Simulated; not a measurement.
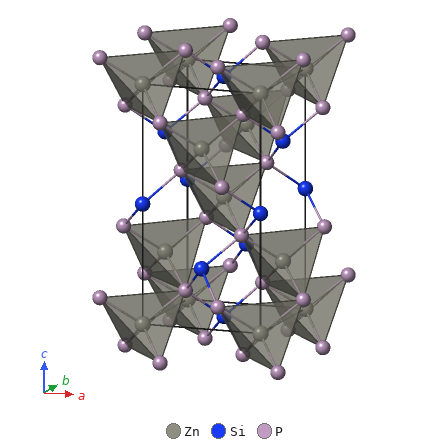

System: ZnSiP₂, space group I-42d (No. 122). The picture shows the conventional cell.

Structure:
```cif
data_structure
_symmetry_space_group_name_H-M 'P 1'
_symmetry_Int_Tables_number 1
_cell_length_a 6.4645
_cell_length_b 6.4645
_cell_length_c 6.4645
_cell_angle_alpha 130.885
_cell_angle_beta 130.885
_cell_angle_gamma 71.996
_cell_volume 151.01
loop_
_atom_site_label
_atom_site_type_symbol
_atom_site_fract_x
_atom_site_fract_y
_atom_site_fract_z
_atom_site_occupancy
Zn1 Zn 0.00000 0.00000 0.00000 1
Zn2 Zn 0.75000 0.25000 0.50000 1
Si1 Si 0.50000 0.50000 0.00000 1
Si2 Si 0.25000 0.75000 0.50000 1
P1 P 0.37500 0.39230 0.51730 1
P2 P 0.87500 0.85770 0.48270 1
P3 P 0.60770 0.12500 0.98270 1
P4 P 0.14230 0.62500 0.01730 1
```

Computed with an electronic-structure code: volume and cell lengths of one structure relaxed by several density functionals; plane waves with PAW datasets, Γ-centred k mesh. All runs: no spin polarisation.

occupations Gaussian; smearing width 0.02 eV.

The space group named is that of the starting cell.

Describe the result: the volume by functional. The cases: PBE; PBE+D3(BJ); LDA.

LDA gives 18.27 Å³/atom, PBE+D3(BJ) 18.66 Å³/atom and PBE 19.33 Å³/atom.

```tsv
functional	volume (Å³/atom)	gap on the k mesh (eV)
PBE	19.33	1.355
PBE+D3(BJ)	18.66	1.274
LDA	18.27	1.116
```

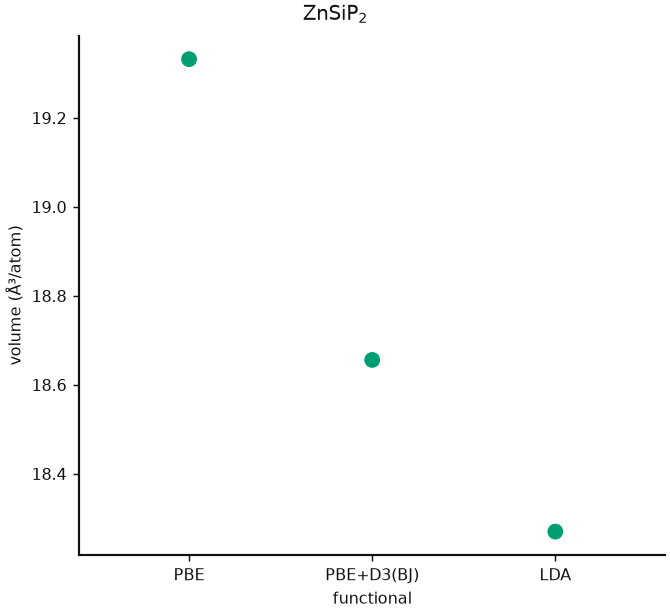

Wall-clock times with 8 atoms in the input, where recorded: PBE cell relaxation, 43 s on 2 threads of Intel Xeon Platinum 8488C (Sapphire Rapids); LDA cell relaxation, 1.7 min on 2 threads of Arm Neoverse V1; PBE+D3(BJ) cell relaxation, 1.7 min on 2 threads of Arm Neoverse V1. Each time covers all that its run computed. The hosts were shared with other jobs. The program was a development build.
